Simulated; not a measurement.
Consider Cs2Pd3Se4.

```
Cs Pd Se
1.0
     6.49010    0.00000    0.00000
     0.00000   11.09603    0.00000
     0.00000    0.00000   14.11309
Cs Pd Se
8 12 16
Direct
  0.50000 0.00000 0.15433
  0.00000 0.50000 0.15433
  0.00000 0.00000 0.65433
  0.50000 0.50000 0.65433
  0.00000 0.00000 0.34567
  0.50000 0.50000 0.34567
  0.50000 0.00000 0.84567
  0.00000 0.50000 0.84567
  0.00000 0.00000 0.00000
  0.50000 0.50000 0.00000
  0.50000 0.00000 0.50000
  0.00000 0.50000 0.50000
  0.75000 0.25000 0.00000
  0.25000 0.75000 0.00000
  0.25000 0.25000 0.50000
  0.75000 0.75000 0.50000
  0.25000 0.25000 0.00000
  0.75000 0.75000 0.00000
  0.75000 0.25000 0.50000
  0.25000 0.75000 0.50000
  0.00000 0.33223 0.38503
  0.50000 0.83223 0.38503
  0.50000 0.33223 0.88503
  0.00000 0.83223 0.88503
  0.00000 0.16777 0.11497
  0.50000 0.66777 0.11497
  0.50000 0.16777 0.61497
  0.00000 0.66777 0.61497
  0.50000 0.33223 0.11497
  0.00000 0.83223 0.11497
  0.00000 0.33223 0.61497
  0.50000 0.83223 0.61497
  0.50000 0.16777 0.38503
  0.00000 0.66777 0.38503
  0.00000 0.16777 0.88503
  0.50000 0.66777 0.88503
```

Space group Fmmm; a cell that goes back to a database of computed crystals (as listed there, or changed since), not necessarily the ambient phase; started from the database structure prototype, which need not be the ambient phase.

Level of theory: DFT, r2SCAN+rVV10, plane waves, PAW.

Question: What can the converged valence pseudo-density and electron localisation function tell about the bonding?

Answer: Pd–Se (2.47 Å): ρ is about 0.54 e/Å³ halfway; the ELF is about 0.45 at the midpoint.
Cs–Se (3.75 Å): the density is about 0.06 e/Å³ at the midpoint; the ELF is about 0.05 at the midpoint; a closed-shell, largely ionic contact.

Question: Metal or insulator at this level of theory?

Answer: It is gapped, with a Kohn–Sham gap of 1.3 eV at the computed k-points, an upper bound to the gap of this method.

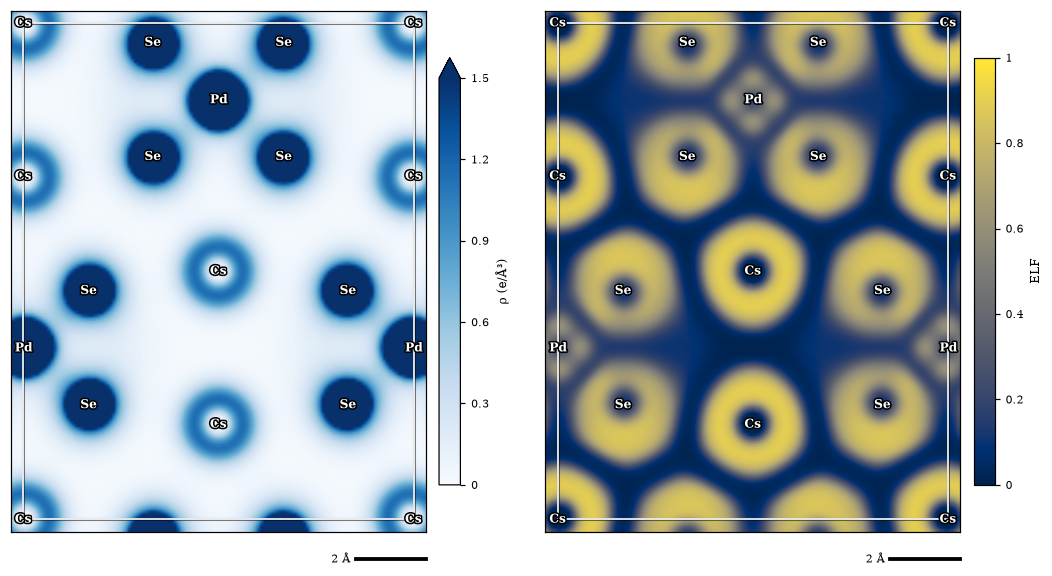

Computed valence pseudo-density and electron localisation function on the (100) plane of the conventional cell, in this order. 

Core electrons are frozen (PAW), and the valence fields are smoothed inside the atomic spheres.

The r2SCAN+rVV10 relaxation behind this (9 atoms in its input) took 2.8 min of wall time on 4 threads of Arm Neoverse V1, with a peak memory of 2.1 GiB. The command was `dft run input.yaml --threads 4 --pin off --max-ram 4608MiB --backend cpu --events-out ev --progress --plain --runs-dir out`. The host was shared, and the program was a development build.
